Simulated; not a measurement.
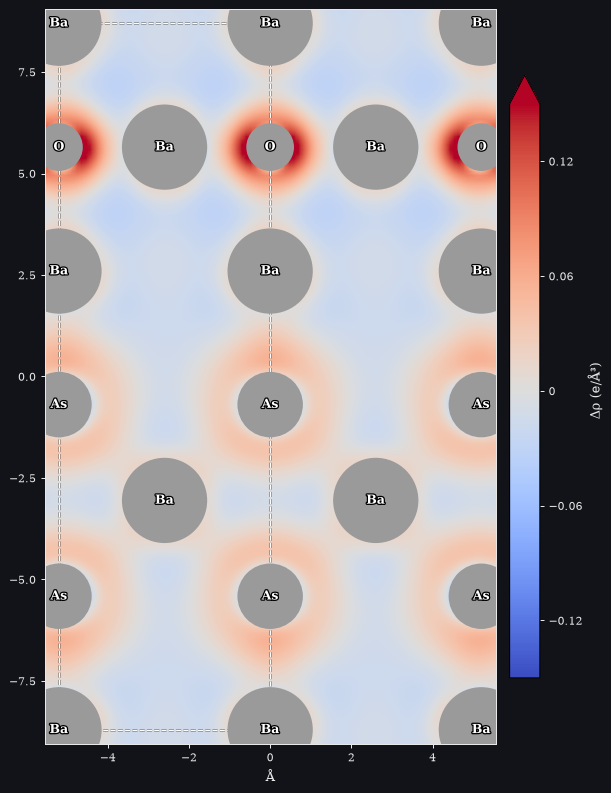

*Ba4As2O. Bonding charge density, ρ(crystal) − Σ ρ(neutral atoms): a map on the (010) plane of the conventional cell, with grey discs over the atomic cores. Cores are masked to 1.0 Å (Ba), 0.8 Å (As) and 0.6 Å (O).*

Space group I4/mmm. The cell comes from a database of computed structures, not from a measurement.

All numbers below come from DFT PBE, scalar-relativistic, plane waves, PAW.

In a PAW calculation such maps are meaningful between the atoms, not at the nuclei.

### Read the map: where is density gained and where lost?

Ba–O (2.60 Å): Δρ is +0.02 e/Å³ at the midpoint.
- As–Ba (3.29 Å): Δρ is +0.03 e/Å³ at the midpoint.
- Over the whole cell, outside the masked cores, the largest gain lies at the edge of the masked core of O, and the largest loss, 0.03 e/Å³, lies 1.9 Å from a barium nucleus and 2.1 Å from an oxygen one.
- In all about 0.27 e an atom is rearranged against the free atoms.
- Bader charges: Ba +1.27, As −1.83 and O −1.44 e.

### Metal or insulator at this level?

It is gapped, with a Kohn–Sham gap of 0.71 eV on the k-point mesh.

Cost of the run: 50 s on 2 threads of Arm Neoverse N1, on a shared host, peak memory 0.62 GiB.
